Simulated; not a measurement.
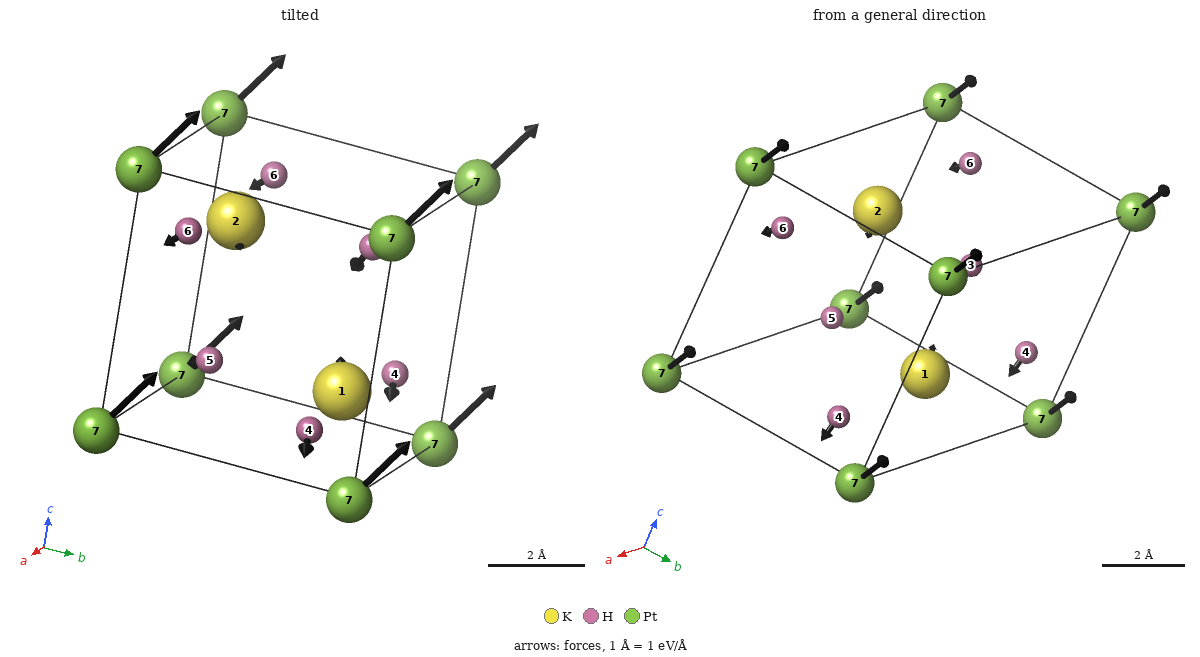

Shown here is a spheres-only view of the crystal, taken slightly off an axis and from a general direction. Atoms at the boundary of the cell (the run's own, in a reduced setting) (the box) are drawn once for each face, edge or corner they touch. The arrows are the computed forces on the atoms.

System: K2H4Pt. Level of theory and settings: DFT PBEsol, scalar-relativistic, plane waves, PAW, 420 eV cutoff, k-points about 0.26 Å⁻¹ apart, Gaussian smearing of 0.05 eV, no spin polarisation.

> Judging by the arrows, is the geometry relaxed?

No. The atoms still feel forces of up to about 1.4 eV/Å, far above a usual threshold of 0.01 to 0.03 eV/Å.

> Find the atom with the largest force.

Pt7, about 1.4 eV/Å.

The cell started as a structure listed in the Materials Project. The cell was then strained or its atoms displaced on purpose. It was the input of a calculation with the program.

Time and hardware: the PBEsol single point behind this (7 atoms in its input) took 28 s (wall time) on 2 threads (processor not recorded). The program was a development build.
